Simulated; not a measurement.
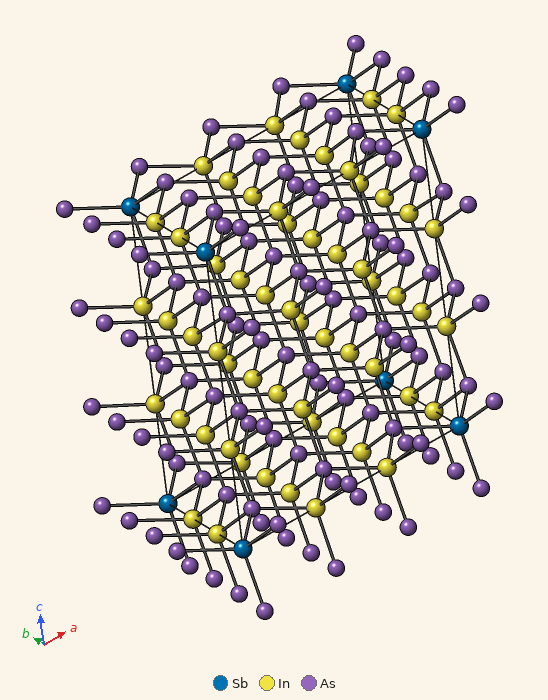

A ball-and-stick rendering, viewed slightly off an axis. The wireframe shows the simulation cell. A few atoms beyond the faces are included.

The composition is In26SbAs27.

Question: What surrounds each In atom?

Answer: Each In has four As in a tetrahedral arrangement.

Question: What is the coordination of Sb?

Answer: Each Sb has four As in a tetrahedral arrangement.

Question: Is the bonded network molecular, chain-like, layered or three-dimensional?

Answer: The bonds build a three-dimensional framework.

Its origin is a structure as deposited in the Crystallography Open Database, repeated into a supercell with a point defect put in. The atoms were relaxed in a fixed cell with DFT, PBE, plane-wave PAW, scalar-relativistic.

At this level of theory the run's own cell isn't at rest (compressed, at 5 GPa), so its distances can differ from those at equilibrium, the more so the softer the solid.

A run of the calculation behind this (54 atoms in its input) took 7 min of wall time on 4 threads of Arm Neoverse V1, with a peak memory of 4.7 GiB. The host was shared with other jobs. The program was a development build.
